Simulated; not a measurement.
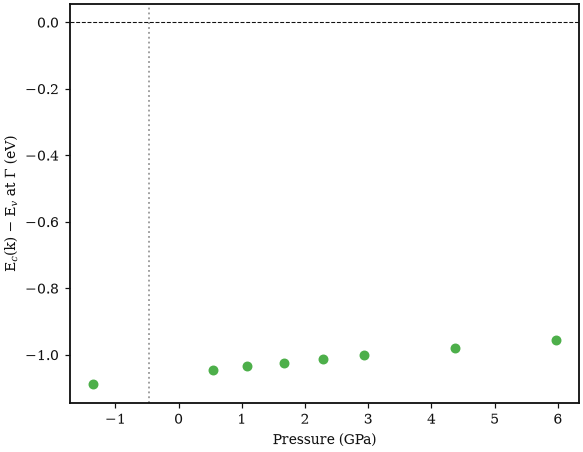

Lowest conduction level at Γ, counted from the valence-band top at Γ. A negative value at Γ means that the s-like level, then filled, lies under the p-like triplet: the bands are inverted and there is no gap. One run is left out (dotted line).

System: zincblende HgSe, space group F-43m, 2 atoms in the primitive cell. The cell is scaled uniformly. Level of theory: PBEsol, built-in PAW set, no spin polarisation, no spin-orbit coupling, 9×9×9 k mesh, 420 eV cutoff, Fermi-Dirac smearing of 0.02 eV.

| pressure | Γ (eV) | volume (Å³/atom) |
| --- | --- | --- |
| −1.4 GPa | −1.09 | 29.66 |
| 0.5 GPa | −1.05 | 28.54 |
| 1.1 GPa | −1.03 | 28.26 |
| 1.7 GPa | −1.02 | 27.98 |
| 2.3 GPa | −1.01 | 27.70 |
| 2.9 GPa | −1.00 | 27.42 |
| 4.4 GPa | −0.98 | 26.86 |
| 6.0 GPa | −0.95 | 26.30 |

### Estimate the values at −0.5 GPa.

A fit through the other points gives −1.07 eV at Γ (a straight line). The run itself gives −1.07 eV, within 0.01 eV of the estimate.

### What is the pressure coefficient?

A straight line through the points has a slope of +18 at Γ (meV per GPa).

The PAW data sets were made with another functional. Spin-orbit coupling is left out, which matters for Hg and Se.

Timing: 9 timed runs behind this (inputs of 2 atoms) took 3.1 to 22 s of wall time each (median 3.4 s), on one thread of Arm Neoverse V2 or Intel Xeon 6975P-C (Granite Rapids). Launch command: `dft run input.yaml --threads 1 --pin off --max-ram 3072MiB --backend cpu --events-out ev --progress --plain --runs-dir out`. The hosts were shared, so the times are rough. The program was a development build.
